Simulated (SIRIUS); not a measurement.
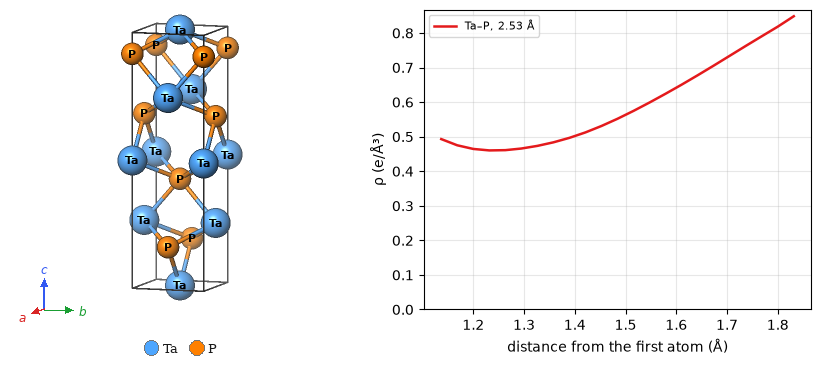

Figure 1: TaP. Total electron density along straight lines between neighbouring atoms. The curves leave out the atomic cores. The structure is drawn too.

Space group I4₁md; a structure from a database of computed crystals, not necessarily the ambient phase.

Theory: SIRIUS, Kohn-Sham DFT of a periodic cell, PBE, all-electron FP-LAPW.

The calculation treats all electrons.

```
Ta P
1.0
     3.32500    0.00000    0.00000
     0.00000    3.32500    0.00000
     0.00000    0.00000   11.40139
Ta P
4 4
Cartesian
  0.0000 0.0000 5.6959
  1.6625 1.6625 11.3966
  1.6625 0.0000 2.8456
  0.0000 1.6625 8.5463
  0.0000 0.0000 10.4485
  1.6625 1.6625 4.7478
  0.0000 1.6625 1.8974
  1.6625 0.0000 7.5981
```

Q: What can be read from the curves?

A: Ta–P (2.53 Å): ρ is about 0.46 e/Å³ halfway.

A run of the PBE single point behind this (4 atoms in its input) needed 3.4 min of wall time on 2 threads of AMD EPYC 9R45 (Zen 5). The host was shared, so the time is rough.
